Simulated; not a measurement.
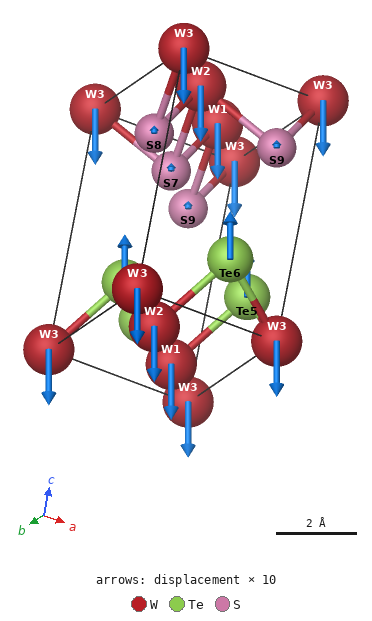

A relaxation of a crystal of TeWS (set up in R3m). The starting structure is drawn; blue arrows show the displacements (the part carried along by the change of the cell is left out), 10 times their true length.

The picture is a ball-and-stick view of the cell of the calculation, seen from a free direction.

Case: 3 of 6 S sites taken by Te, cell and atoms relaxed.

Theory: DFT PBEsol, scalar-relativistic, plane waves, PAW.

Input
```yaml
crystal:
  lattice:
    - [0.0, -5.7576888922, 0.0]
    - [4.9863048477, -2.8788444461, 0.0]
    - [0.0, -1.9192296307, 6.7450111979]
  atoms:
    - { symbol: W, position: [0.6660120557, 0.6666666667, 0.001963833] }
    - { symbol: W, position: [0.3326787223, 0.3333333333, 0.001963833] }
    - { symbol: W, position: [0.999345389, 1.0, 0.001963833] }
    - { symbol: Te, position: [0.2492809496, 0.6666666667, 0.2521571513] }
    - { symbol: Te, position: [0.9159476162, 0.3333333333, 0.2521571513] }
    - { symbol: Te, position: [0.5826142829, 0.0, 0.2521571513] }
    - { symbol: S, position: [0.4160069948, 0.6666666667, 0.7519790157] }
    - { symbol: S, position: [0.0826736614, 0.3333333333, 0.7519790157] }
    - { symbol: S, position: [0.7493403281, 0.0, 0.7519790157] }
basis:
  ecutwfc: 420
kpoints:
  mp_grid: { grid: [6, 6, 4] }
hamiltonian:
  xc: pbesol
scf:
  occupations: { method: gaussian, width: 0.02 }
output:
  forces: true
  stress: true
  eigenvalues: true
relax:
  adjacent_minimum: "off"
  f_tol: 0.015
  max_steps: 60
  cell: { stress_tol: 0.15 }
```

Launched with:
```bash
dft run input.yaml --threads 2 --pin off --max-ram 5120MiB --backend cpu --events-out ev --progress --plain --runs-dir out
```

Question: What did the optimiser do to the structure, and how much energy did it gain?

Answer: After 5 accepted moves (6 points after the start) the energy has fallen by 220 meV per atom. The largest force component goes from 6.1 to 0.015 eV/Å. Pressure: 4.13 GPa at the start and −0.08 GPa at the end. At 1 point the geometry stayed and the basis and grid were re-selected for the new cell (energy shift of 0.1 meV per atom at most each time). The largest moves relative to the cell, 0.15 Å, are those of W1, W2 and W3. W1 goes along [1 0 −3]. Largest moves by element: W 0.15 Å, Te 0.13 Å, S 0.02 Å. Cell: a = b 5.758 → 5.748 Å (−0.2 %), c 7.013 → 6.838 Å (−2.5 %), α 82.1° → 81.9°, β 74.1° → 73.7°. Volume −3.0 %. Some distances before and after: W1–Te4 2.556 → 2.708 Å, W1–S7 2.555 → 2.418 Å. Among the angles between lasting bonds that change: W1–Te6–W2 81.1° → 75.6°, Te4–W2–Te5 81.1° → 75.6°, S7–W2–S8 81.2° → 86.7°. The space group stays R3m (No. 160). The run took 2.7 min on 2 threads of Intel(R) Xeon(R) Platinum 8259CL CPU @ 2.50GHz (Skylake/Cascade Lake), on a shared host, peak memory 0.83 GiB.

Limits of the set-up: without a dispersion correction the spacing of layers or molecules that only dispersion holds together is unreliable.
